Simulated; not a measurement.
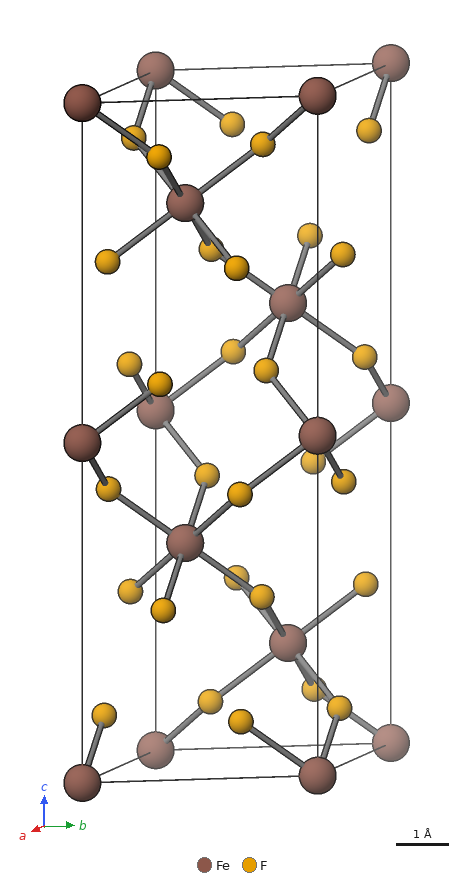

Drawn in the ball-and-stick manner and seen slightly off an axis. Atoms at the boundary of the conventional unit cell (the box) are drawn once for each face, edge or corner they touch.

The composition is FeF3.

What are the neighbours of F?

Answer. Each F has two Fe in a bent arrangement at about 1.9 Å.

What is the coordination of Fe?

Answer. Six F in an octahedral arrangement at about 1.9 Å.

What is the topology of the bonding, in broad terms?

Answer. The bonds build a three-dimensional framework.

The structure comes from a measured structure from the Crystallography Open Database. Earlier steps of the study may have refined or changed the cell and positions. It went into a calculation with the program.

At this level of theory the cell isn't at rest (compressed, at 18 GPa), so its distances can differ from those at equilibrium, the more so the softer the solid.

Time and hardware: the run behind this (8 atoms in its input) took 86 s of wall time on 2 threads (processor not recorded). The program was a development build.
